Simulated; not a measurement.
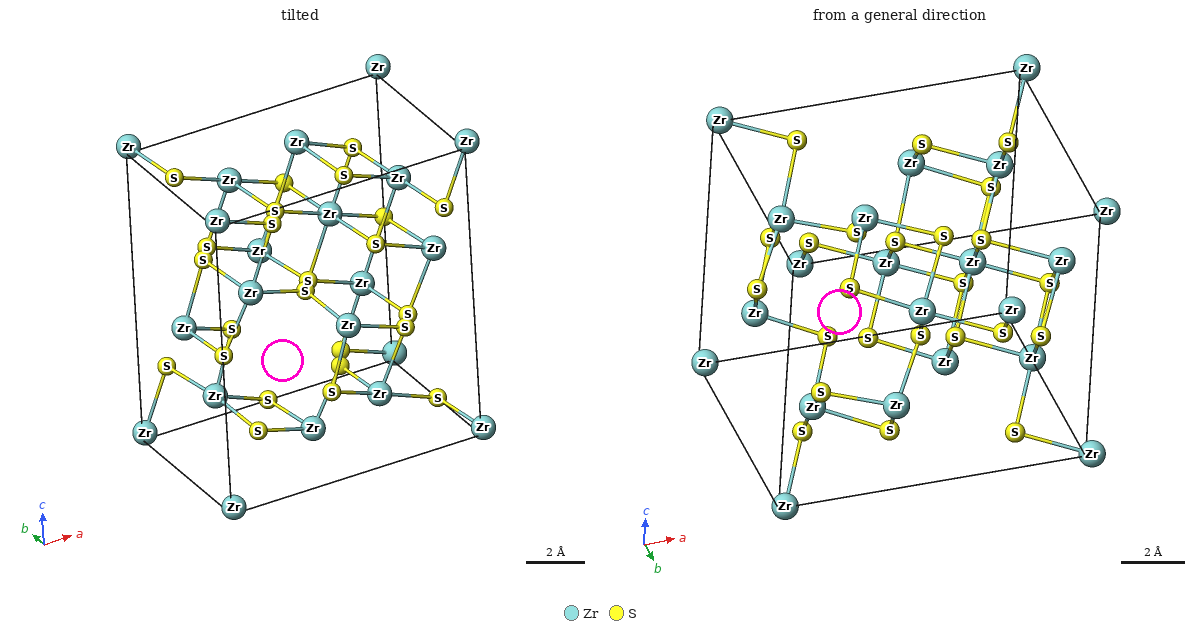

An orthographic ball-and-stick view of the structure, slightly off an axis and from a general direction. Lines trace the edges of the supercell. The host is ZrS$_{2}$, in a cell of 36 sites, and the cell carries a charge of -3. A ring marks the defect's site.

### Name the defect and give its surroundings.

A zirconium vacancy. Around the empty site lie six S at about 2.7 Å.

Theory: DFT PBE, scalar-relativistic, plane waves, PAW. Numerical settings: an energy cutoff of 420 eV, a 2×2×2 grid in reciprocal space, Gaussian smearing of 0.01 eV, collinear spins.

### Does the calculation give a net moment?

Yes, a net moment of 1.0 μB per cell in this solution.

The atoms were relaxed in the host's cell with the program, DFT PBE, scalar-relativistic, plane waves, PAW.

Cost: the PBE relaxation behind this (35 atoms in its input) took 2 min of wall time on 4 threads of AMD EPYC 9R45 (Zen 5), with a peak memory of 3.6 GiB. The machine was shared, so the time is rough. The program was a development build.
